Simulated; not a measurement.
System: K, space group Im-3m (No. 229).

Starting cell:
```
CELL_PARAMETERS angstrom
-2.61800 2.61800 2.61800
2.61800 -2.61800 2.61800
2.61800 2.61800 -2.61800
ATOMIC_POSITIONS crystal
K 0.00000 0.00000 0.00000
```

Computed with an electronic-structure code: biaxial strain in the xy plane and strain along z of a crystal, fractional coordinates fixed, by plane-wave density functional theory with PAW datasets, free energies less that of the undisturbed cell. Level: PBE, no spin polarisation.

```tsv
setting	value
wave cutoff	420 eV
k mesh	14×14×14
occupations	Gaussian
smearing width	0.15 eV
k shift	(0, 0, 0) (mesh steps)
start	as given
```

Describe the result: the map of the energy change over strain zz and strain xx = yy. The grid: strain zz −0.08, −0.04, 0, 0.04, 0.08 ; strain xx = yy −0.08, −0.04, 0, 0.04, 0.08.

At the origin a neighbouring grid point lies 0.37 meV/atom lower, so the given structure isn't at the minimum of this landscape. The energy change is least, −0.37 meV/atom, at strain zz of 0.04 and strain xx = yy of 0, and largest, 74.29 meV/atom, at strain zz of −0.08 and strain xx = yy of −0.08. Near the origin the softest direction lies along strain zz, turned by about 25° so that strain xx = yy takes the opposite sign; the curvature across the valley is 17.8 times that along it.

Energy change (meV/atom); rows strain xx = yy, columns strain zz:
```
       -0.08  -0.04      0   0.04   0.08
-0.08  74.29  52.00  35.00  22.09  12.56
-0.04  33.95  19.62  10.05   4.13   0.98
    0  11.50   3.64   0.00  -0.37   1.73
 0.04   3.06   0.44   1.64   5.71  11.97
 0.08   5.68   7.18  12.30  20.00  29.58
```

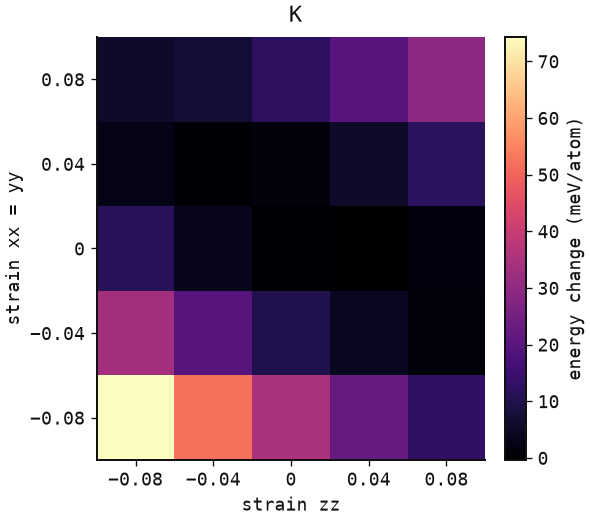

Keep in mind: reference crystal is not relaxed.

Timing: 25 of the runs behind this (PBE single point) needed 3.8 to 22 s of wall time each (median 12 s), on one thread of Arm Neoverse N1. Launch command: `dft run input.yaml --threads 1 --pin off --max-ram 2560MiB --backend cpu --events-out ev --progress --plain --runs-dir out`. The hosts were shared with other jobs. The program was a development build.
